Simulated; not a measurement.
## Electronic structure of Al₂Au in real space

```cif
data_structure
_symmetry_space_group_name_H-M 'P 1'
_symmetry_Int_Tables_number 1
_cell_length_a 6.0790
_cell_length_b 6.0790
_cell_length_c 6.0790
_cell_angle_alpha 90.000
_cell_angle_beta 90.000
_cell_angle_gamma 90.000
_cell_volume 224.64
loop_
_atom_site_label
_atom_site_type_symbol
_atom_site_fract_x
_atom_site_fract_y
_atom_site_fract_z
_atom_site_occupancy
Au1 Au 0.00000 0.00000 0.00000 1
Au2 Au 0.50000 0.50000 0.00000 1
Au3 Au 0.50000 0.00000 0.50000 1
Au4 Au 0.00000 0.50000 0.50000 1
Al1 Al 0.75000 0.25000 0.25000 1
Al2 Al 0.25000 0.75000 0.25000 1
Al3 Al 0.25000 0.25000 0.75000 1
Al4 Al 0.75000 0.75000 0.75000 1
Al5 Al 0.25000 0.25000 0.25000 1
Al6 Al 0.75000 0.75000 0.25000 1
Al7 Al 0.75000 0.25000 0.75000 1
Al8 Al 0.25000 0.75000 0.75000 1
```

Space group Fm-3m; computed pressure about −4 GPa in this cell.

Theory: Kohn-Sham DFT of a periodic cell, r2SCAN, built-in PAW.

The density is the valence pseudo-density of a PAW calculation; it isn't the true density close to the nuclei.

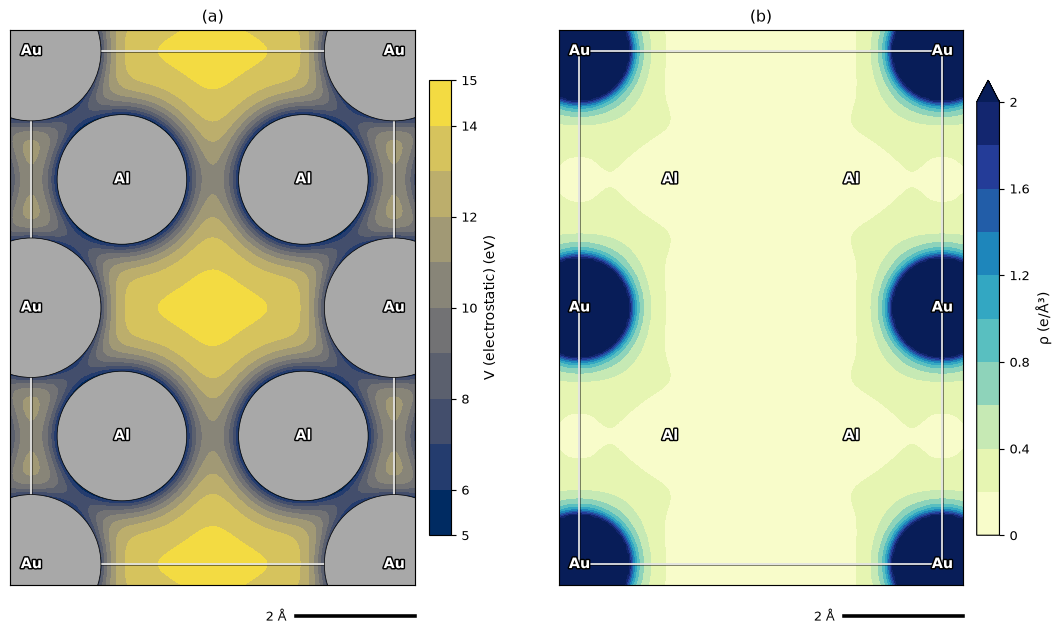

Figure 1. (a) electrostatic potential energy of an electron; (b) valence electron density on the (011) plane of the conventional cell. Grey discs cover the atomic cores in the potential map.

### Read the bonding off the picture.

Atoms in the plane: Au and Al. Al–Au (2.63 Å): ρ is about 0.39 e/Å³ halfway. Between the atoms the lowest density in this plane is 0.02 e/Å³. Outside the cores the potential energy rises away from the atoms and is highest about 2.6 Å from the nearest atoms; its zero is arbitrary.

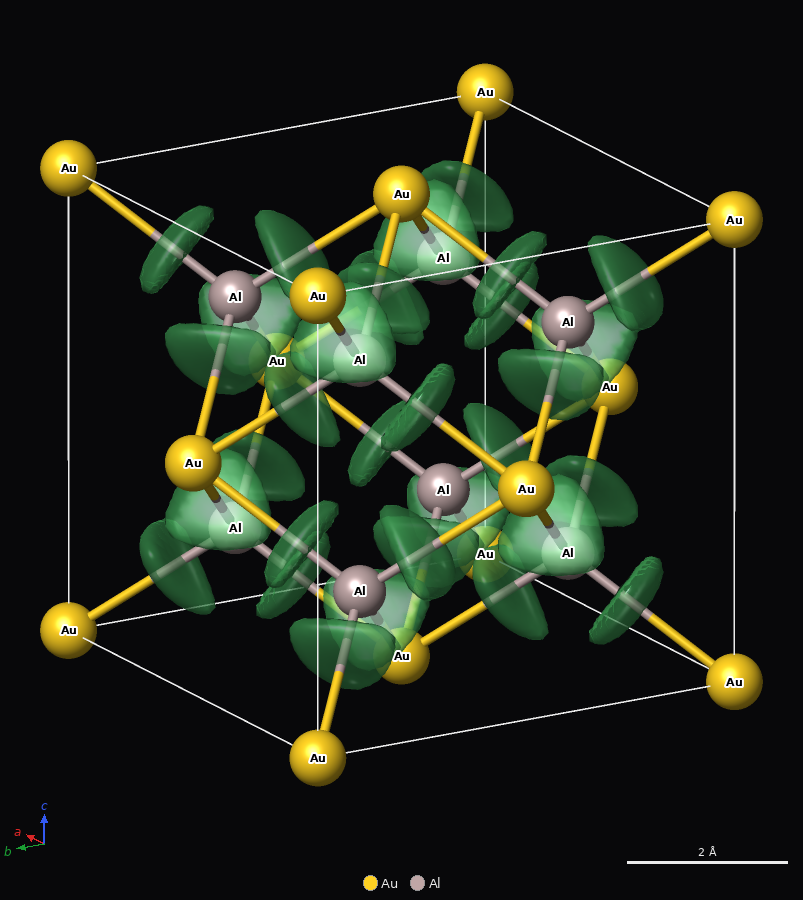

Figure 2. Isosurface of the electron localisation function at 0.6 (green), seen at an oblique angle. Core shells and regions of very low density are left out. Sticks mark near contacts.

### Identify the bonds, lone pairs and shells in this picture.

The ELF exceeds this value in 32 lobes of the valence shell of Al pointing towards Au (polar bonds), counted in one cell of 12 atoms. Any copies at cell faces, edges or corners count once.


Al–Au (2.63 Å): the ELF is about 0.50 at the midpoint.

### Metal or insulator at this level of theory?

It has no gap at the Fermi level at this level of theory.

Cost: a run of the r2SCAN single point behind this (3 atoms in its input) took 2.6 s (wall time) on 2 threads of Arm Neoverse V2, with a peak memory of 0.46 GiB. Launch command: `dft run input.yaml --threads 2 --pin off --max-ram 5632MiB --backend cpu --events-out ev --progress --plain --runs-dir out`. The host was shared, and the program was a development build.
